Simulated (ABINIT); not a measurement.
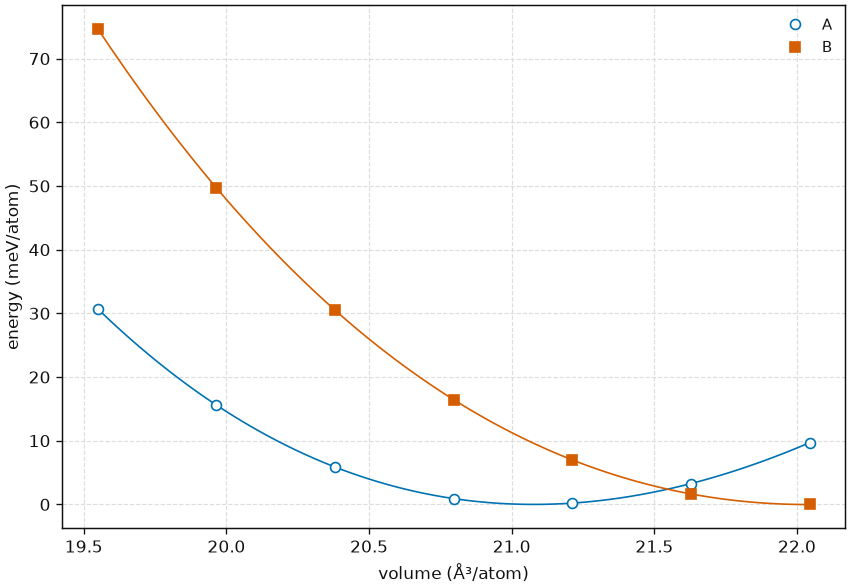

The figure compares two calculations of the energy against volume, each curve from its own zero. The first is for BaO, space group Fm-3m (No. 225).

The cell holds 2 atoms.

Calculation (ABINIT 10.8.3): plane-wave DFT, no spin polarisation; energies at scaled volumes of the given cell, shape and fractions fixed, counted from the fit's minimum, third-order Birch-Murnaghan fit. Level: PBEsol.

- k mesh: 8×8×8
- occupations: Fermi–Dirac
- smearing width: 0.05 eV
- potentials: JTH PAW PBE v2.0
- wave cutoff: 625.9 eV
- program settings: ecut fine grid 1224.51 eV

In the second, the level changes from PBEsol to PBE.

**Which of A and B is the second calculation, and what did the change do?**

B. The equilibrium volume rises from 21.08 to 22.04 Å³/atom (+4.6 %) and the bulk modulus falls from 76.5 to 67.2 GPa (−12 %).

For PBEsol, limits of the calculation: jth ba apart from other sets; pressures at fixed basis lie under the slope of the energies.

For PBE, limits of the calculation: the fit and the printed pressures don't fully agree, or the minimum lies near the end of the range; jth ba apart from other sets; pressures at fixed basis lie under the slope of the energies.

V0 and the bulk modulus come from third-order Birch–Murnaghan fits.

Wall times with 2 atoms in the input: PBEsol equation of state, 1.9 min on one thread of Arm Neoverse V2; PBE equation of state, 2 min on one thread of Arm Neoverse V1. Launch command: `abinit run.abi > log 2>&1`. The times give a sense of scale, and aren't a controlled comparison. The hosts were shared with other jobs.
